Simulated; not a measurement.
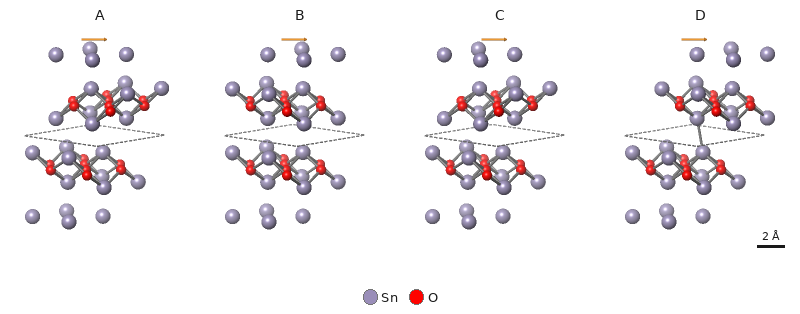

Crystalline SnO (Cmce): the crystal above a cut along the (0 0 1) plane of the conventional cell (between a plane of Sn below and one of Sn above, 2.64 Å apart) is slid rigidly by fractions of an in-plane lattice vector 5.38 Å long (a generalised stacking fault). One cut stands in each cell, which starts 9.9 Å high; nothing is relaxed, and the dashed outline marks the cut, the arrow on top the direction of slip. A ball-and-stick model of the layers on both sides of the cut, seen from the side, nearly along the cut plane.

Theory: DFT r2SCAN, scalar-relativistic, plane waves, PAW. Set-up: plane-wave cutoff 500 eV; k-point mesh 9 × 9 × 4; occupations gaussian; smearing width 0.03 eV; no spin polarisation. Energies (free energies at the smearing named) are counted from the relaxed crystal.

Q: Rank the frames from lowest to highest energy.

A: Lowest first: B (the slip 0.00, 0 mJ/m²), A (the slip 0.833, 293 mJ/m²), C (the slip 0.667, 1553 mJ/m²), D (the slip 0.417, 2472 mJ/m²). Over the whole scan: the curve starts and ends at zero, since a full lattice vector restores the crystal. Its highest computed point is 3094 mJ/m² at slip 0.50, which the unstable stacking-fault energy of this rigid path equals or slightly exceeds. No local minimum shows among the points, so there is no metastable fault on this line. The path is symmetric about half-way. Relaxation across the fault would lower the values. The band gap on the mesh, 0.50 eV in the reference, closes at 0.417, 0.50.

Limits of the set-up: without a dispersion correction the spacing of layers or molecules that only dispersion holds together is unreliable.

Run times: 9 of the runs behind this (r2SCAN single point; inputs of 8 atoms) took 12 to 31 s of wall time each (median 22 s), on 2 threads of AMD EPYC 9R45 (Zen 5). Launch command: `dft run input.yaml --threads 2 --pin off --max-ram 5120MiB --backend cpu --events-out ev --progress --plain --runs-dir out`. The hosts were shared, and the program was a development build.
